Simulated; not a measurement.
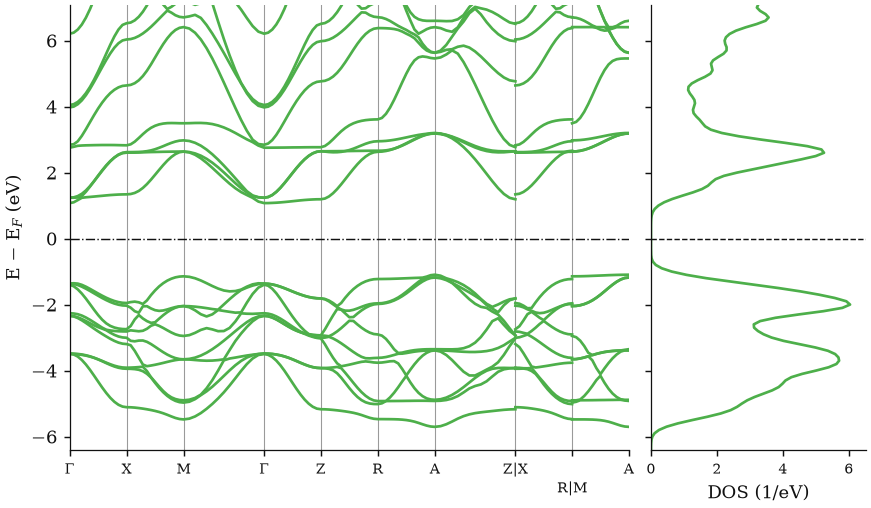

Band structure and density of states. Energies are counted from the Fermi level. The DOS curve is built from the levels of the k mesh with Gaussians 0.55 eV wide, which also blur the band edges; ripples of that width can come from the mesh.

### Which of these calculations gave it?
A. simple cubic Sb, space group Pm-3m, 1 atom in the cell (cubic a = 3.160 Å); r2SCAN+SOC
B. bcc In, space group Im-3m (No. 229), 1 atom in the primitive cell (cubic a = 3.765 Å); revPBE
C. BaTiO₃, space group P4mm, 5 atoms in the cell (a = 4.000 Å, c = 4.018 Å (tetragonal axes)); PBE+U

C. A semiconductor. The gap along this path is 2.17 eV and indirect, from the valence-band top at A to the conduction-band bottom at Γ; the smallest direct gap is 2.44 eV, at Γ. At M the top valence band lies only 0.05 eV lower. The top valence level at A is a single band, not degenerate (spin aside). The next level lies only 0.09 eV lower. The top valence band spans 1.0 eV and the lowest conduction band 2.1 eV. A primitive tetragonal lattice: the path Γ–X–M–Γ–Z–R–A–Z|X–R|M–A runs through the special points of its Brillouin zone.

Method: PBE, Ti d U = 3 eV, built-in PAW, no spin polarisation, no spin-orbit coupling, 7×7×7 k mesh, 420 eV cutoff, Fermi-Dirac smearing of 0.05 eV.

The cell is at 3 GPa in this functional.

Wall time of the runs: revPBE band structure, 1.2 s on 2 threads of Arm Neoverse V1; r2SCAN band structure with spin-orbit coupling, 10 s on 2 threads of Arm Neoverse V2; PBE+U band structure (5 atoms), 27 s on 2 threads of Arm Neoverse N1. The times give a sense of scale, and aren't a controlled comparison. The hosts were shared with other jobs. The program was a development build.
